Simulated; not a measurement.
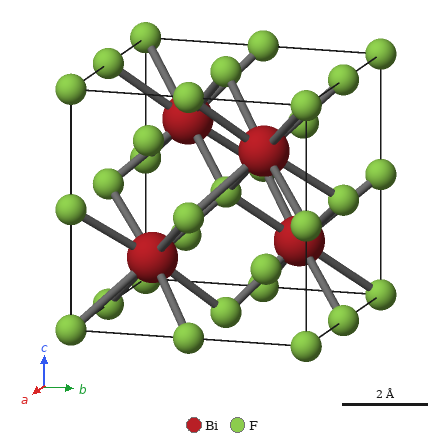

The crystal in a ball-and-stick representation, seen slightly off an axis. The wireframe shows the conventional unit cell. Cell: a = 5.83 Å, b = 5.83 Å, c = 5.83 Å, α = 90.00°, β = 90.00°, γ = 90.00°.

Shown is a structure as deposited in the Crystallography Open Database, scaled to 99.0 % of the listed volume, as it stood before any relaxation. It was run through an electronic-structure code as a DFT input.

State composition, symmetry and coordination.

Answer. Its composition is BiF3. Space group: P-43m (No. 215). Lattice: primitive cubic. It has 16 atoms to the cell (4 Bi, 12 F). Taking every contact within bonding distance, one finds Bi 8 and F 0 to 4 (mean 2.7).

Theory: DFT, PAW plane waves, PBEsol. Numerical settings: a basis cut at 420 eV, k-points on a 5×5×5 grid, Fermi-Dirac smearing of 0.1 eV, no spin polarisation.

What does the calculation say: metal or gapped?

Answer. An insulator at this level, with a gap of 3.72 eV on the k-mesh.

List the Bader charges.

Answer. Bi +2.19 e; F -0.73 e.

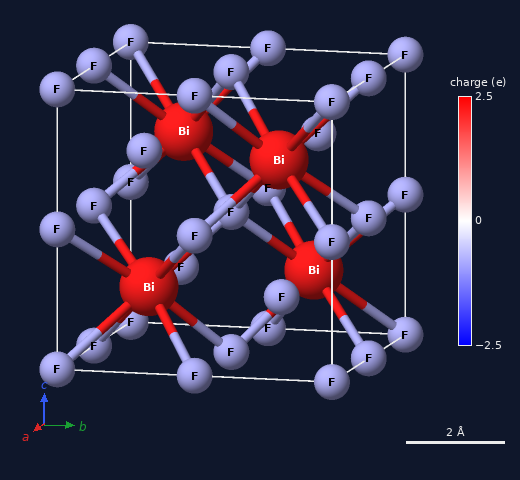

The atoms coloured by those charges. The run's cell of 16 atoms is drawn.

Is this an equilibrium geometry for the method given?

Answer. No. The largest force is 1.71 eV/Å, on Bi. The pressure is -7.6 GPa, so the cell would contract.

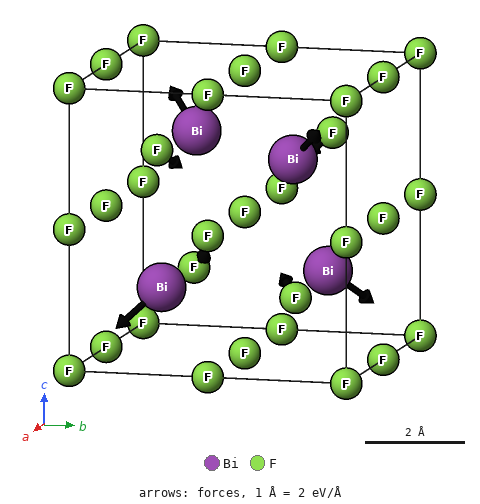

The forces as arrows. The run's cell of 16 atoms is drawn.

Run time: the run behind this (16 atoms in its input) needed 71 s on one thread (processor not recorded). Command: `dft run input.yaml --threads 1 --pin off --max-ram 2560MiB --backend cpu --events-out ev --progress --plain --runs-dir out`. The program was a development build.
